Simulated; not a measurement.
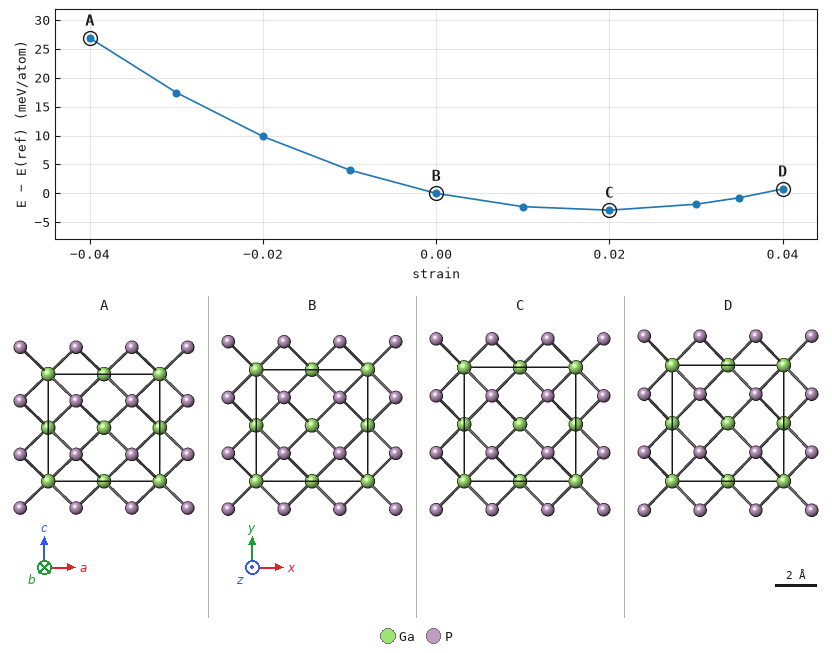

A crystal of GaP (F-43m): the cell is strained along y alone, with the atoms kept at their fractional coordinates. x, y and z are the Cartesian axes of the input. The lettered frames are marked on the plot. Style: ball-and-stick. Shown: the conventional cell (4 times the calculation's cell), along the b axis. Lengths and directions refer to the drawn axes.

These are results of DFT PBE, scalar-relativistic, plane waves, PAW, not measurements. Settings: plane-wave cutoff 420 eV; k-point mesh 8 × 8 × 8; occupations gaussian; smearing width 0.05 eV; no spin polarisation. Energies (free energies at the smearing named) are counted from the cell as listed in its source, which wasn't relaxed.

### Read off the main features of the energy profile.

Of the computed points the lowest is at the strain 0.02, −2.9 meV/atom. The unrelaxed reference is under a pressure of 2.5 GPa, which tilts the curve. The distortion takes the space group from F-43m to I-4m2. At the strain −0.04 the cell of the drawing goes c 5.450 → 5.232 Å.

Timing: 10 of the runs behind this (PBE single point; inputs of 2 atoms) took 1.1 to 3.8 s of wall time each (median 1.1 s), on one thread of AMD EPYC 9R45 (Zen 5) or Intel Xeon at 2.7 GHz. The hosts were shared, and the program was a development build.
